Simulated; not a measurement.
## Single-point calculation, with input and output: LiNbO₃ (part 2 of 2)

The same run, continued: LiNbO₃ (R-3c, 40 atoms in the cell); DFT PBE, scalar-relativistic, plane waves, PAW, no spin polarisation; cutoff 420 eV, 3×3×3 k-mesh, Gaussian smearing of 0.05 eV. The structure derives from an entry of the Crystallography Open Database.

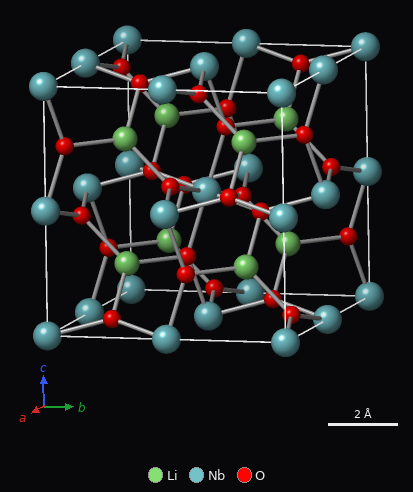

*The structure as given in the input (ball-and-stick view of the cell of the calculation, seen slightly off an axis). An atom can appear more than once, as a periodic image.*

Output, continued
```
--- Band table (eV; the first three rows and the last of 6) ---
  k-point 0: bands = ["-46.4428", "-46.4367", "-46.4367", "-46.4367", "-46.4306", "-46.4306", "-46.4306", "-46.4246", "-34.8097", "-34.8090", "-34.8090", "-34.8090", "-34.8080", "-34.8080", "-34.8080", "-34.8072", "-22.7670", "-22.7670", "-22.7670", "-22.7604", "-22.7604", "-22.7604", "-22.7487", "-22.7487", "-22.7487", "-22.7483", "-22.7483", "-22.7308", "-22.5527", "-22.5527", "-22.5436", "-22.5436", "-22.5436", "-22.5208", "-22.5208", "-22.5208", "-22.5163", "-22.5163", "-22.5163", "-22.5117", "-9.3195", "-9.0054", "-9.0054", "-9.0054", "-8.7937", "-8.7937", "-8.7141", "-8.7141", "-8.7141", "-8.6826", "-8.6826", "-8.6826", "-7.6950", "-7.6950", "-7.6950", "-7.5771", "-7.5771", "-7.5771", "-7.5426", "-7.5426", "-7.5426", "-7.4170", "-7.4170", "-7.4072", "2.8315", "2.8315", "2.8315", "2.8592", "2.8592", "3.0077", "3.0077", "3.0077", "3.1327", "3.1843", "3.1843", "3.1843", "3.2991", "3.2991", "3.4780", "3.4780", "3.4780", "4.4788", "4.9033", "4.9033", "4.9033", "5.2941", "5.2941", "5.2941", "5.5748", "5.5748", "5.5915", "5.5915", "5.5915", "5.6343", "5.6343", "5.6343", "5.9414", "5.9414", "5.9414", "5.9482", "5.9482", "5.9482", "6.2434", "6.2965", "6.2965", "6.2965", "6.4045", "6.4430", "6.4430", "6.4430", "6.5556", "6.5556", "6.5556", "6.7932", "6.7932", "6.7932", "6.9651", "6.9651", "6.9651", "7.0356", "7.4082", "7.4082", "7.4082", "7.4105", "7.4105", "7.5147", "7.5147", "7.5160", "7.5160", "7.5160", "7.5855", "7.5855", "7.5855", "7.6461", "7.6461", "7.8502", "10.5326", "10.5326", "10.5326", "10.5929", "10.5929", "10.7255", "11.5715", "11.5715", "11.5715", "11.9467", "11.9467", "11.9467", "12.4018", "12.4018", "12.4018", "12.7089", "12.7089", "13.1083", "13.1083", "13.1083", "13.4055", "13.4055"]
  k-point 1: bands = ["-46.4413", "-46.4382", "-46.4352", "-46.4352", "-46.4321", "-46.4321", "-46.4291", "-46.4261", "-34.8095", "-34.8091", "-34.8087", "-34.8087", "-34.8082", "-34.8082", "-34.8078", "-34.8074", "-22.7638", "-22.7638", "-22.7583", "-22.7583", "-22.7578", "-22.7514", "-22.7459", "-22.7412", "-22.7117", "-22.6996", "-22.6996", "-22.6869", "-22.6014", "-22.5900", "-22.5900", "-22.5775", "-22.5504", "-22.5457", "-22.5252", "-22.5252", "-22.5227", "-22.5227", "-22.5191", "-22.5179", "-9.2021", "-9.0593", "-8.8742", "-8.8742", "-8.7688", "-8.7547", "-8.7547", "-8.7159", "-8.5873", "-8.4935", "-8.4935", "-8.4145", "-8.0275", "-7.9080", "-7.9080", "-7.7713", "-7.6574", "-7.6574", "-7.5904", "-7.5904", "-7.5358", "-7.5079", "-7.4553", "-7.4420", "2.8570", "2.8792", "2.9964", "2.9964", "3.0320", "3.0320", "3.1966", "3.1993", "3.2481", "3.4978", "3.4978", "3.5095", "3.5842", "3.6003", "3.6726", "3.9521", "3.9521", "4.3505", "4.3553", "4.3553", "4.4579", "4.5419", "5.0226", "5.1222", "5.1222", "5.1846", "5.4644", "5.4644", "5.5303", "5.5303", "5.6994", "5.8096", "5.8096", "5.9151", "6.0470", "6.0470", "6.0606", "6.1103", "6.1440", "6.2275", "6.2275", "6.2542", "6.3013", "6.3013", "6.3196", "6.4147", "6.6622", "6.6622", "6.6691", "6.7706", "6.9002", "6.9002", "6.9079", "6.9757", "7.0821", "7.0821", "7.0940", "7.1632", "7.1632", "7.2322", "7.2755", "7.2755", "7.2853", "7.4234", "7.5272", "7.5752", "7.5805", "7.5805", "7.6288", "7.6867", "7.7153", "7.7400", "10.5740", "10.6320", "11.0947", "11.0947", "11.1332", "11.3050", "11.6532", "11.6532", "11.7318", "11.9663", "12.1171", "12.1171", "12.2441", "12.3119", "12.3119", "12.4699", "12.9668", "13.0232", "13.0499", "13.0499", "13.2685", "13.2685"]
  k-point 2: bands = ["-46.4398", "-46.4367", "-46.4367", "-46.4337", "-46.4337", "-46.4306", "-46.4306", "-46.4276", "-34.8093", "-34.8089", "-34.8089", "-34.8085", "-34.8085", "-34.8080", "-34.8080", "-34.8076", "-22.7608", "-22.7556", "-22.7556", "-22.7498", "-22.7102", "-22.7096", "-22.7096", "-22.6983", "-22.6973", "-22.6973", "-22.6958", "-22.6828", "-22.6061", "-22.5959", "-22.5924", "-22.5924", "-22.5892", "-22.5793", "-22.5793", "-22.5737", "-22.5288", "-22.5269", "-22.5269", "-22.5247", "-9.0699", "-8.9267", "-8.9267", "-8.7976", "-8.6440", "-8.6216", "-8.5325", "-8.5325", "-8.5178", "-8.4622", "-8.4622", "-8.4063", "-7.9867", "-7.9867", "-7.9587", "-7.9070", "-7.8657", "-7.8657", "-7.8452", "-7.7646", "-7.6268", "-7.5473", "-7.5473", "-7.4874", "2.9945", "3.0357", "3.0464", "3.0464", "3.4618", "3.4854", "3.4854", "3.4930", "3.5350", "3.6675", "3.6971", "3.6971", "3.7330", "3.9576", "3.9766", "3.9766", "4.1690", "4.3705", "4.3705", "4.4613", "4.5339", "4.5834", "4.6152", "4.6152", "4.6892", "4.6892", "5.0484", "5.0662", "5.1999", "5.2300", "5.4380", "5.4380", "5.5837", "5.5837", "5.7697", "5.8346", "5.8510", "6.0969", "6.0969", "6.1593", "6.2611", "6.2870", "6.2870", "6.3772", "6.4329", "6.4329", "6.4397", "6.5111", "6.8001", "6.9045", "6.9135", "6.9135", "6.9836", "7.0091", "7.0091", "7.0646", "7.0880", "7.2358", "7.2651", "7.2651", "7.2844", "7.2844", "7.3534", "7.3856", "7.4106", "7.4106", "7.4954", "7.6075", "7.6853", "7.6853", "7.6981", "7.7559", "11.1358", "11.1358", "11.2086", "11.2344", "11.5579", "11.6997", "11.7681", "11.7827", "11.7827", "12.1242", "12.1242", "12.2414", "12.2750", "12.2750", "12.3023", "12.6540", "12.6973", "12.6973", "12.8647", "12.9875", "13.0284", "13.3121"]
  k-point 5: bands = ["-46.4382", "-46.4352", "-46.4352", "-46.4352", "-46.4322", "-46.4321", "-46.4321", "-46.4291", "-34.8091", "-34.8087", "-34.8087", "-34.8087", "-34.8083", "-34.8083", "-34.8082", "-34.8078", "-22.7091", "-22.7091", "-22.7075", "-22.7064", "-22.7064", "-22.7055", "-22.7036", "-22.7015", "-22.6932", "-22.6927", "-22.6927", "-22.6779", "-22.6057", "-22.6038", "-22.6004", "-22.6004", "-22.5982", "-22.5812", "-22.5812", "-22.5812", "-22.5754", "-22.5740", "-22.5740", "-22.5683", "-8.8841", "-8.7006", "-8.7004", "-8.7004", "-8.5228", "-8.5228", "-8.5088", "-8.5072", "-8.4833", "-8.4337", "-8.4337", "-8.4235", "-7.9631", "-7.9484", "-7.9484", "-7.9384", "-7.9294", "-7.9294", "-7.9114", "-7.8689", "-7.8477", "-7.8477", "-7.7945", "-7.7850", "3.4693", "3.5487", "3.5487", "3.5801", "3.5931", "3.5931", "3.6100", "3.6880", "3.7464", "3.7714", "3.8063", "3.8063", "3.8501", "3.9614", "4.2418", "4.2418", "4.2510", "4.3542", "4.3542", "4.3906", "4.4842", "4.5984", "4.5984", "4.6024", "4.7154", "4.7154", "4.8509", "4.9189", "5.0166", "5.1418", "5.1418", "5.2403", "5.2923", "5.3809", "5.3809", "5.4493", "5.4606", "5.5301", "5.5301", "5.8696", "5.8696", "5.8701", "5.8860", "6.0071", "6.1134", "6.1134", "6.1455", "6.2431", "7.0055", "7.0118", "7.0159", "7.0159", "7.1013", "7.2116", "7.2116", "7.2683", "7.3056", "7.3056", "7.3854", "7.4119", "7.4219", "7.4598", "7.4619", "7.4619", "7.5175", "7.5201", "7.5201", "7.6150", "7.6954", "7.6954", "7.7083", "7.7172", "11.4469", "11.4469", "11.4882", "11.5465", "11.6220", "11.7145", "11.9390", "11.9390", "12.0570", "12.2171", "12.2171", "12.3397", "12.3397", "12.3893", "12.4172", "12.7077", "12.7077", "12.7342", "12.7368", "12.7561", "12.9384", "12.9384"]
```

Results in brief

- outcome: converged
- space group (tolerance 0.01 Å): R-3c (167)
- electrons treated: 272
- free energy: −51716.0742 eV
- Fermi energy: 9.191 eV
- gap on the k-point mesh: 2.68 eV
- largest force (length of the vector): 0.145 eV/Å
- hardware: 4 threads of Arm Neoverse V1, 24 GiB of memory available, shared host
- wall time: 8.2 s (CPU time 32 s)
- peak memory: 1.8 GiB
